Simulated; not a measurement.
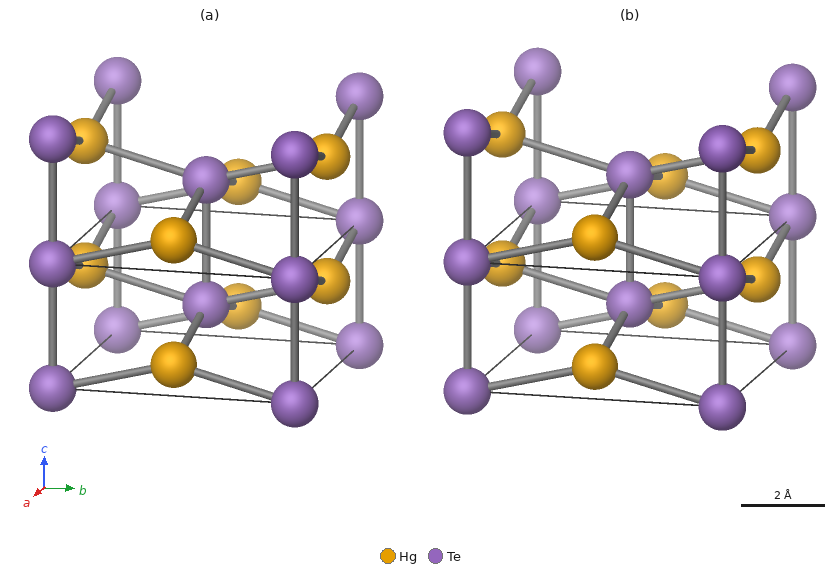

Left: a symmetric starting cell of HgTe. Right: the same structure after one change, at the same scale. The picture is a ball-and-stick view of the conventional cell (2 times the calculation's cell), repeated 1 × 1 × 2 with one cell outlined, seen slightly off an axis. Lengths and directions refer to the drawn axes.

Computed with DFT PBE, scalar-relativistic, plane waves, PAW. Settings: plane-wave cutoff 420 eV; k-point mesh 16 × 16 × 16; occupations gaussian; smearing width 0.1 eV; no spin polarisation.

Question: Which change leads from the left to the right?

Answer: The cell is strained by +6.0 % along [1 −1 0], +4.4 % along [1 1 0], +3.7 % along c (volume +14.7 %), the atoms keeping their fractional coordinates. No relaxation follows. The starting cell wasn't computed here and needn't be at equilibrium, so pressure and forces aren't due to the change alone.

Question: And its effect?

Answer: Near-neighbour distances before and after: Hg–Te 3.144 → 3.304 Å, Te–Te 3.119 → 3.234 Å. The space group (tolerance 0.01 Å) goes from I-4m2 (No. 119) to F222 (No. 22). The pressure is −3.9 GPa (not all of it need come from the change, since the unchanged cell can be under pressure at this level too). The principal stresses (compression positive) are −3.6 GPa along c, −3.9 GPa along [1 1 0], −4.3 GPa along [1 −1 0]. All forces vanish by symmetry.

The PBE single point behind this (2 atoms in its input) needed 2.2 min (wall time) on one thread (processor not recorded). The command was `dft run input.yaml --threads 1 --pin off --max-ram 1331MiB --backend cpu --events-out ev --progress --plain --runs-dir out`. The program was a development build.
